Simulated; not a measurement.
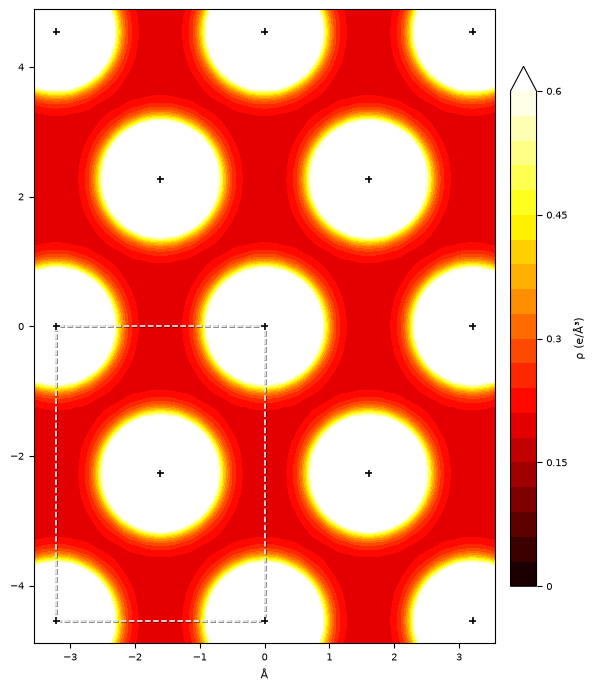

The valence electron density on a plane through atoms (crosses mark nuclei in the plane).

These are results of DFT PBEsol, scalar-relativistic, plane waves, PAW, not measurements.

Candidates:
A. Ti, a = 3.21 Å, b = 3.21 Å, c = 3.21 Å, α = 90.00°, β = 90.00°, γ = 90.00°. Space group Im-3m; computed without spin polarisation.
B. TiGe2 (slab), a = 5.03 Å, b = 4.94 Å, c = 25.62 Å, α = 90.00°, β = 90.00°, γ = 75.48°. Computed without spin polarisation.

> Which system is this?

Candidate A: Ti on the (101) plane of the conventional cell, which holds Ti. Ti–Ti (2.78 Å): the density is about 0.2 e/Å³ at the midpoint.

Cost: of two timed runs behind this, the shorter took 13 s of wall time and the longer 38 min, on 1 to 2 threads of Arm Neoverse V1 or Intel Xeon Platinum 8175M (Skylake/Cascade Lake). Shared hosts; development build.
